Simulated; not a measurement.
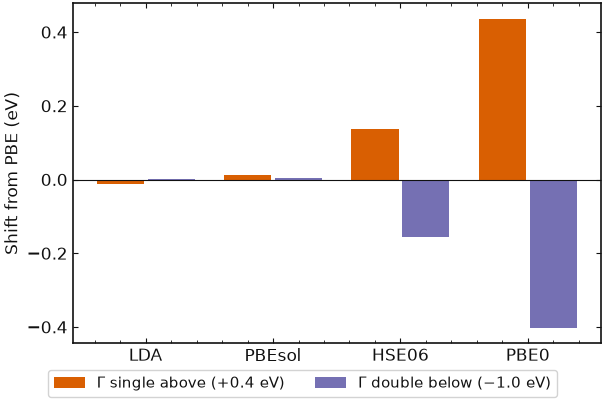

Levels near the Fermi level of NiAs-type RhTe, space group P6_3/mmc (No. 194), 4 atoms in the cell (a = 3.990 Å, c = 5.660 Å (hexagonal axes)), a metal, by five methods on one cell, as shifts from PBE. Each level is counted from the Fermi level of its run and named by k point, degeneracy (spin aside) and side; the legend gives its PBE energy. The cell is at 6 GPa in PBE.

Which method departs most from PBE, and how?

PBE0: it moves Γ single above by +0.44 eV and Γ double below by −0.40 eV. Exact exchange pushes filled levels down from the Fermi level and so widens the occupied bands. At these levels the other methods stay within 0.16 eV of PBE.

```csv
method,Γ single above (eV),Γ double below (eV)
LDA,0.36,−1.02
PBE,0.38,−1.02
PBEsol,0.39,−1.01
HSE06,0.52,−1.17
PBE0,0.81,−1.42
```

Settings. LDA: built-in PAW, 8×8×5 k mesh, 420 eV cutoff, Gaussian smearing of 0.1 eV. PBE: built-in PAW, 8×8×5 k mesh, 420 eV cutoff, Gaussian smearing of 0.02 eV. PBEsol: built-in PAW, 8×8×5 k mesh, 420 eV cutoff, Fermi-Dirac smearing of 0.05 eV. HSE06: built-in PAW, 5×5×3 k mesh, 420 eV cutoff, Fermi-Dirac smearing of 0.05 eV. PBE0: built-in PAW, 5×5×3 k mesh, 420 eV cutoff, Fermi-Dirac smearing of 0.05 eV. No run carries moments or holds spin-orbit coupling.

Spin-orbit coupling is left out, which matters for Te. LDA, PBEsol, HSE06 and PBE0: the PAW data sets were made with another functional. HSE06 and PBE0: the k mesh is coarse, so the values aren't converged, least of all with exact exchange. PBE0: unscreened exact exchange wrongly thins out the states at the Fermi level of a metal. The meshes or smearings differ, which moves the Fermi levels.

Wall times with 4 atoms in the input: PBE single point, 2 s on 2 threads; LDA single point, 3 s on 2 threads; PBEsol single point, 3.7 s on one thread; PBE0 single point, 45 s on 2 threads; HSE06 band structure, 5.4 min on 2 threads. They ran on various Arm Neoverse and Intel Xeon processors. Launch command of the longest: `dft run input.yaml --threads 2 --pin off --max-ram 5632MiB --backend cpu --events-out ev --progress --plain --runs-dir out`. Each time covers all that its run computed. The hosts were shared, so the times are rough. The program was a development build.
